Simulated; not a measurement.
Mo

```xyz
1
Lattice="2.7355 0.0000 0.0000 -1.3678 2.3690 0.0000 0.0000 0.0000 2.5552" Properties=species:S:1:pos:R:3 pbc="T T T"
Mo    0.0000    0.0000    1.2776
```

Space group P6/mmm; a cell that goes back to a database of computed crystals (as listed there, or changed since), not necessarily the ambient phase; computed without spin polarisation.

Theory: DFT r2SCAN, scalar-relativistic, plane waves, PAW.

**What will maps of the valence pseudo-density and electron localisation function show?**

Mo–Mo (2.56 Å): the density is about 0.53 e/Å³ at the midpoint; the ELF is about 0.35 at the midpoint.
Mo–Mo (2.74 Å): ρ at the midpoint is about 0.38 e/Å³; the ELF is about 0.30 at the midpoint (no localised pair shows between them).

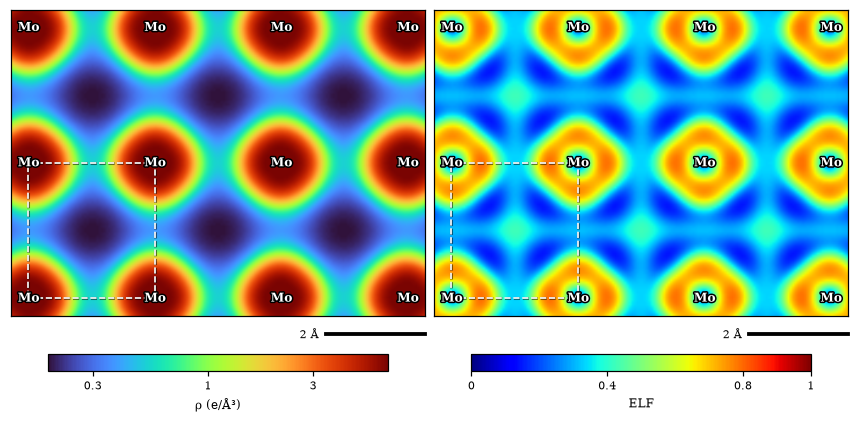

Computed valence pseudo-density and electron localisation function on the (11̄0) plane of the conventional cell, in this order. 

A run of the r2SCAN single point behind this took 31 s on one thread of AMD EPYC 7R43 (Zen 3), with a peak memory of 0.47 GiB. The host was shared with other jobs. The program was a development build.
